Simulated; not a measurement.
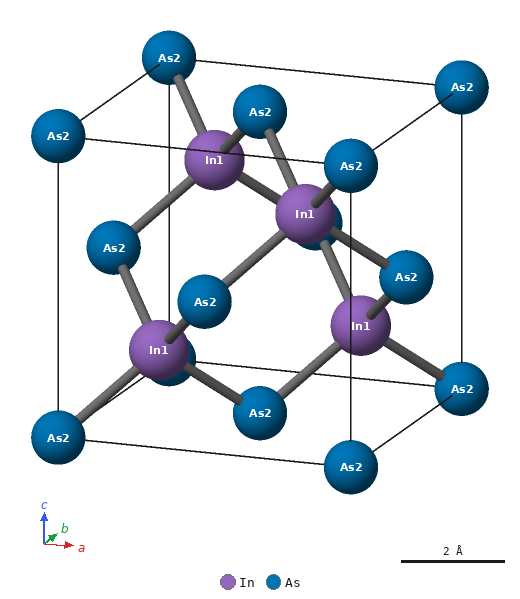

The starting point is solid InAs (set up in F-43m). The picture is a ball-and-stick view of the conventional cell (4 times the calculation's cell), seen slightly off an axis. Lengths and directions refer to the drawn axes.

These are results of DFT r2SCAN, scalar-relativistic, plane waves, PAW, not measurements. (plane-wave cutoff 500 eV; occupations gaussian; no spin polarisation) The k-mesh is chosen for each cell (10×10×10, 8×8×8). Smearing widths differ between the runs.

Change: Every arsenic atom is replaced by phosphorus and every indium atom is replaced by gallium, which gives GaP. Cell and atoms are relaxed again (to zero pressure within 0.1 GPa, forces under 0.01 eV/Å).

Question: What is the effect?

Answer: The volume per atom goes from 28.47 to 20.25 Å³. Cell: a = b = c 6.107 → 5.452 Å (−10.7 %). Volume −28.9 %. The space group stays F-43m (No. 216). The gap on the k-mesh goes from 0.09 to 1.90 eV.

The changed structure in the same view:

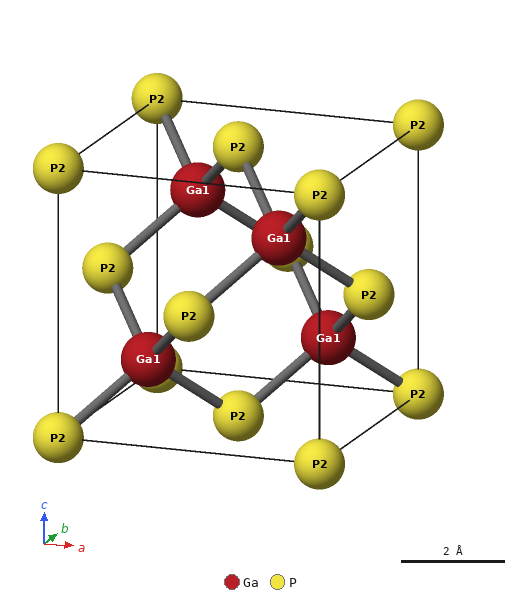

Run times: of two of the runs behind this (r2SCAN cell relaxation; inputs of 2 atoms), the shorter needed 8.6 s of wall time and the longer 8.9 s, on one thread of AMD EPYC 9R45 (Zen 5). The hosts were shared, and the program was a development build.
